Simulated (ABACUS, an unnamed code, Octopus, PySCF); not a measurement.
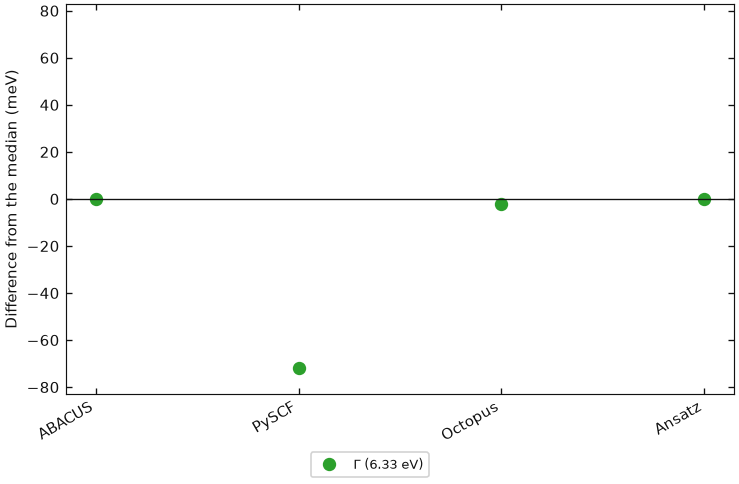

Lowest conduction level at Γ, counted from the valence-band top at Γ, for rocksalt LiCl, space group Fm-3m (No. 225), 2 atoms in the primitive cell; cubic a = 5.130 Å. Four programs ran PBE (no spin polarisation, no spin-orbit coupling) on the same cell and 9×9×9 k mesh. The plot shows each result less the median of the plane-wave and real-space runs, which the legend gives.

**How well do the programs agree?**

The plane-wave and real-space programs (unnamed code, Octopus and ABACUS) agree within 2 meV at this point; some share their pseudopotentials, which pulls the median their way. PySCF departs by −72 meV (at Γ).

| program | kind | valence electrons | Γ (eV) |
| --- | --- | --- | --- |
| ABACUS | plane waves | 10 | 6.328 |
| PySCF | local basis | 10 | 6.256 |
| Octopus | real-space grid | 10 | 6.326 |
| unnamed code | plane waves | 10 | 6.328 |

Settings. PseudoDojo NC SR 0.4.1 PBE standard, 1007 eV cutoff, Fermi-Dirac smearing of 0.05 eV (ABACUS 3.10.1). DZVP-MOLOPT-SR/GTH-PBE (potentials made for PBE), 9×9×9 k mesh in the self-consistent step, Fermi-Dirac smearing of 0.05 eV (PySCF 2.14.0). pseudodojo_pbe (PseudoDojo 0.5, PBE), Fermi-Dirac smearing of 0.05 eV (Octopus). Unnamed-code PAW, 420 eV cutoff, Fermi-Dirac smearing of 0.05 eV (unnamed code).

LDA, GGA and most meta-GGA functionals understate gaps. PySCF: the basis of atomic orbitals isn't converged, which shifts gaps and empty levels.

Wall time with 2 atoms in the input: PBE single point in the unnamed code, 1.3 s on one thread. Time covers all that its run computed. The hosts were shared, so the times are rough. The unnamed code was a development build.
